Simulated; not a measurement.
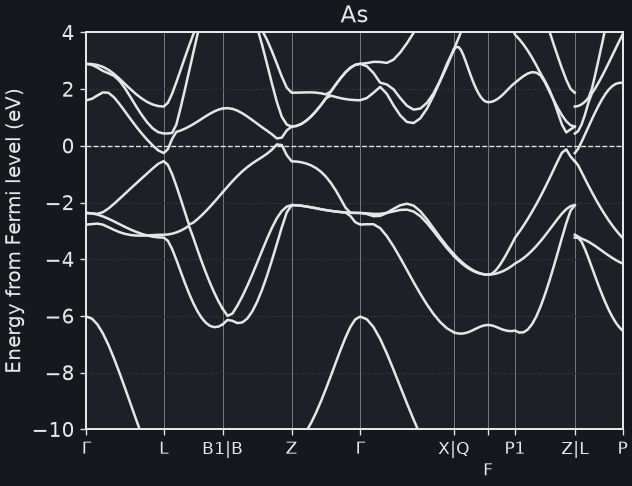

Band structure. Energies are counted from the Fermi level.

### Which Bravais lattice do the labels of the path belong to?

A rhombohedral lattice: the path Γ–L–B1|B–Z–Γ–X|Q–F–P1–Z|L–P runs through the special points of its Brillouin zone.

System: As, space group R-3m, 2 atoms in the primitive cell.

```cif
data_structure
_symmetry_space_group_name_H-M 'P 1'
_symmetry_Int_Tables_number 1
_cell_length_a 4.1310
_cell_length_b 4.1310
_cell_length_c 4.1310
_cell_angle_alpha 54.167
_cell_angle_beta 54.167
_cell_angle_gamma 54.167
_cell_volume 43.06
loop_
_atom_site_label
_atom_site_type_symbol
_atom_site_fract_x
_atom_site_fract_y
_atom_site_fract_z
_atom_site_occupancy
As1 As 0.22600 0.22600 0.22600 1
As2 As 0.77400 0.77400 0.77400 1
```

r2SCAN, built-in PAW, no spin polarisation, no spin-orbit coupling, 9×9×9 k mesh, 500 eV cutoff, Fermi-Dirac smearing of 0.05 eV.

### Metal, semiconductor or insulator?

A metal: bands cross the Fermi level along this path.

### Which levels at Γ lie nearest to the Fermi level?

At Γ the nearest levels lie 2.37 eV below and 1.61 eV above the Fermi level.

Spin-orbit coupling is left out, which matters for As. The PAW data sets were made with another functional. Bands are joined in order of energy, so crossings between the computed points show as kinks or gaps. In reduced coordinates of the cell that was run, L is (0.5, 0, 0), B1 is (0.5, 0.23, −0.23), B is (0.77, 0.5, 0.23), Z is (0.5, 0.5, 0.5), X is (0.365, 0, −0.365), Q is (0.635, 0.365, 0), F is (0.5, 0.5, 0), P1 is (0.635, 0.635, 0.23) and P is (0.77, 0.365, 0.365).

The r2SCAN band structure behind this (2 atoms in its input) took 8.1 s on 2 threads of Arm Neoverse V1, with a peak memory of 0.51 GiB. Command: `dft run input.yaml --threads 2 --pin off --max-ram 5632MiB --backend cpu --events-out ev --progress --plain --runs-dir out`. The host was shared, and the program was a development build.
